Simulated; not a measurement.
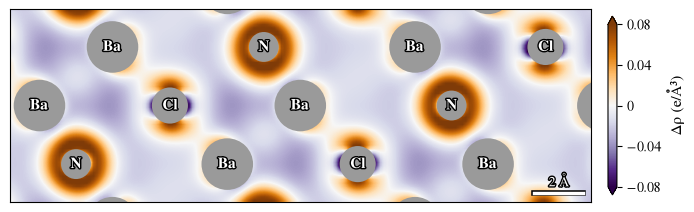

*Ba$_{2}$NCl. Density of the crystal less the densities of its Ba sublattice and of the rest (N and Cl), each computed alone with the atoms in place (the rest with spin, the Ba sublattice without): a map on the (110) plane of the conventional cell, with grey discs over the atomic cores. Cores are masked to 1.0 Å (Ba), 0.6 Å (N) and 0.7 Å (Cl).*

Space group R-3m. The cell comes from a database of computed structures, not from a measurement.

Level of theory: DFT PBE, scalar-relativistic, plane waves, PAW.

The plotted fields are those of the smooth pseudo-waves, so they aren't physical inside the PAW spheres.

> What does the difference density show?

Over the whole cell, outside the masked cores, the largest gain, 0.09 e/Å³, lies 0.8 Å from a nitrogen nucleus, and the largest loss lies at the edge of the masked core of Cl.
- About 0.5 e is rearranged for each Ba atom.
- By Bader's partition Ba carries +1.32 e, so it gives electrons to the rest.

> How much energy binds the Ba sublattice to the rest, with both frozen?

E(crystal) − E(Ba sublattice) − E(rest) is −6.3 eV for each Ba atom (negative: bound). The references are the frozen sublattices, not the elements, so this isn't a formation energy. A moment in a sublattice run without spin would make it less negative.

Run times: 81 s (whole crystal), 96 s (the rest) and 44 s (sublattice Ba), on 1 thread of Arm Neoverse N1 (shared host).
